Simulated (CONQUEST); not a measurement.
## Energy of InAs along an even scaling of the cell

System: InAs (8 atoms in the cell).
Method: Kohn-Sham DFT of a periodic cell, PBEsol, PseudoDojo NC PBEsol, no spin polarisation (CONQUEST 1.3).

The 7 runs differ only in the geometry, by an even scaling of the cell at fixed fractional positions. The structure derives from a Materials Project entry.

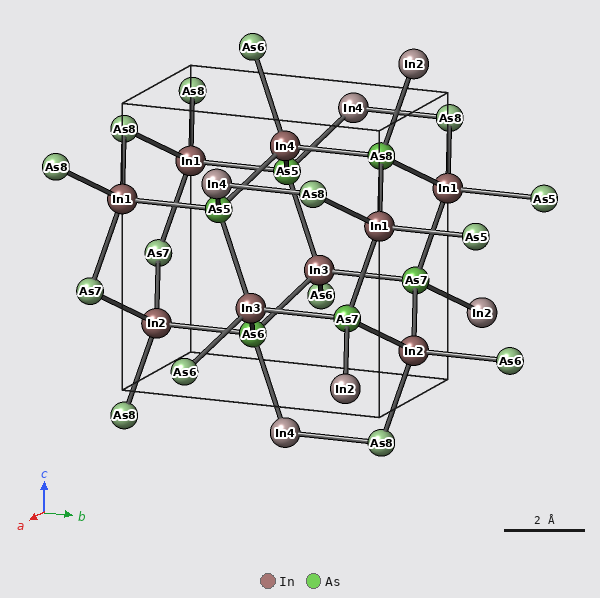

Figure 1. The structure of run 4 (ball-and-stick view of the cell of the calculation, seen slightly off an axis; neighbours outside the cell are drawn fainter; atoms are numbered from 1 in the order of the input). An atom can appear more than once, as a periodic image.

## Input of run 4
```
IO.Title InAs
IO.Coordinates coords.dat
IO.FractionalAtomicCoords T
IO.Iprint 2
IO.Iprint_init 1
General.NumberOfSpecies 2
General.PseudopotentialType hamann
AtomMove.TypeOfRun static
AtomMove.FullStress T
Grid.PointsAlongX 48
Grid.PointsAlongY 72
Grid.PointsAlongZ 72
DM.SolutionMethod diagon
Diag.MPMesh T
Diag.GammaCentred T
Diag.MPMeshX 6
Diag.MPMeshY 4
Diag.MPMeshZ 4
Diag.kT 0.00183747
minE.SCTolerance 1e-6
SC.MaxIters 100
IO.AtomChargeOutput T
%block ChemicalSpeciesLabel
1 114.820 In
2 74.920 As
%endblock
```

Command:
```bash
OMP_NUM_THREADS=1 Conquest
```

Lattice vectors (Å) and fractional positions of run 4:
```
   4.311400    0.000000    0.000000
   0.000000    7.088786    0.000000
   0.000000    0.000000    7.467563
In  0.000000  0.000588  0.666667
In  0.500000  0.000588  0.166667
In  0.000000  0.500588  0.333333
In  0.500000  0.500588  0.833333
As  0.000000  0.374912  0.666667
As  0.500000  0.374912  0.166667
As  0.000000  0.874912  0.333333
As  0.500000  0.874912  0.833333
```

Run 2 has the same physical settings and fractional positions; its lattice vectors (Å) are:
```
   4.253130    0.000000    0.000000
   0.000000    6.992979    0.000000
   0.000000    0.000000    7.366638
```

## Results, with one run withheld

```tsv
run	volume per atom (Å³)	free energy per atom, from the lowest run given (meV)	pressure (GPa)
1	26.817	18.72	3.86
2	27.387	?	?
3	27.958	1.66	1.05
4	28.529	0.00	−0.13
5	29.099	2.50	−1.22
6	29.670	8.45	−2.19
7	30.240	17.56	−2.94
```

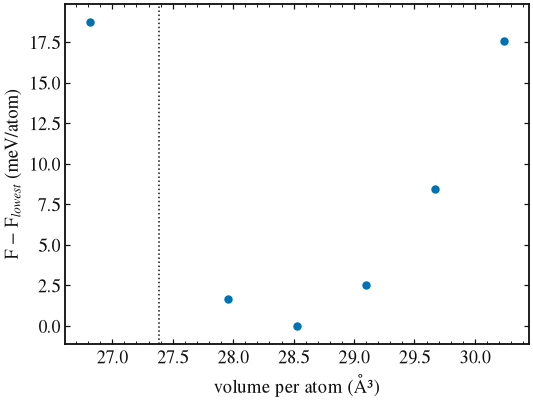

Figure 2. Free energy per atom of the runs given; the dotted line marks run 2.

Fit the runs given and predict run 2.

A cubic polynomial in V^(−2/3) (the Birch–Murnaghan form), fitted to the 6 runs given, misses them by at most 0.06 meV per atom. With x = V^(−2/3) − 0.10672 Å⁻², it reads F = 0.33833 − 1104.3 x + 9.7592e+05 x² + 3.3889e+06 x³ (meV per atom). At run 2 it gives 7.67 meV per atom, and the run itself gives 7.68. The slope of the fit gives a pressure −dF/dV of 2.37 GPa there, and the run prints 2.34 GPa. The fit has its minimum at 28.458 Å³ per atom, where V d²F/dV² gives 56.5 GPa. Cell shape and fractional positions are held, so this is the stiffness under even scaling; the relaxed bulk modulus wasn't computed.

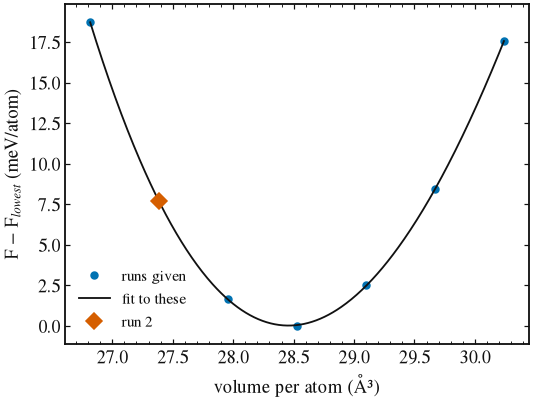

Figure 3. The fit and the withheld run.

## Some lines of the output (run 2)
```
[...]
          DFT Total Energy                 :      -688.845458604417217 Ha
          Free Energy (E-TS)               :      -688.893427415836072 Ha
          DFT Total Energy                 :      -688.890498847002846 Ha
          Free Energy (E-TS)               :      -688.891634314561202 Ha
          DFT Total Energy                 :      -688.891294761723998 Ha
          Free Energy (E-TS)               :      -688.891436282444943 Ha
          DFT Total Energy                 :      -688.891344421626854 Ha
          Free Energy (E-TS)               :      -688.891433467817365 Ha
          DFT Total Energy                 :      -688.891346416259239 Ha
          Free Energy (E-TS)               :      -688.891433577243674 Ha
          DFT Total Energy                 :      -688.891346606796674 Ha
      | Free Energy as E-TS      =      -688.891433577243674 Ha
      |* DFT total energy        =      -688.891346606796674 Ha
    force: Average pressure:      2.33841547 GPa
```

Notes: With a small basis of atomic orbitals these values can differ much from converged plane-wave results.

Time and hardware: 7 timed runs behind this (PBEsol equation of state) needed 2.7 to 3.1 min of wall time each (median 2.9 min), on one thread of Intel Xeon Platinum 8259CL (Skylake/Cascade Lake). The hosts were shared, so the times are rough.
